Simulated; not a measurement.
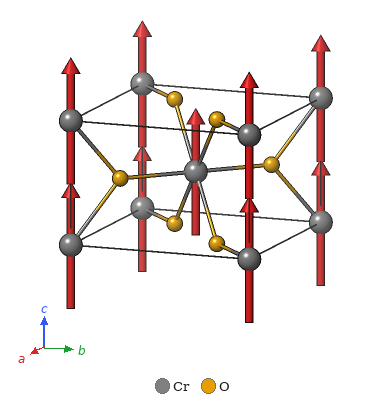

Ball-and-stick drawing of the structure, looking slightly off an axis. Atoms at the boundary of the simulation cell (the box) are drawn once for each face, edge or corner they touch. Arrows are the site magnetic moments above 0.25 μB (those induced on non-metal atoms are left out); longer means larger, and red and blue are up and down (without spin-orbit coupling the axis itself is arbitrary).

This is the state reached for CrO2. Method used: DFT r2SCAN, scalar-relativistic, plane waves, PAW. It ran with plane waves up to 500 eV, k-point mesh 6×6×10, Gaussian smearing of 0.05 eV, collinear spins.

**What do the arrows say about the order?**

Ferromagnetic (within this cell). Site moments: 2 Cr +1.9 μB. The net spin moment of the whole cell is 4.0 μB, including what lies between the atoms and on sites without an arrow.

Origin of the cell: a structure as deposited in the Crystallography Open Database. The cell was then strained or its atoms displaced on purpose. It went into a calculation with the program.

At this level of theory the run's own cell isn't at rest (stretched, at -5 GPa), so its distances can differ from those at equilibrium, the more so the softer the solid, and its magnetic state may change on relaxation.

The r2SCAN single point behind this (6 atoms in its input) needed 53 s of wall time on 4 threads of Arm Neoverse N1, with a peak memory of 0.77 GiB. Launch command: `dft run input.yaml --threads 4 --pin off --max-ram 7168MiB --backend cpu --events-out ev --progress --plain --runs-dir out`. The host was shared, so the time is rough. The program was a development build.
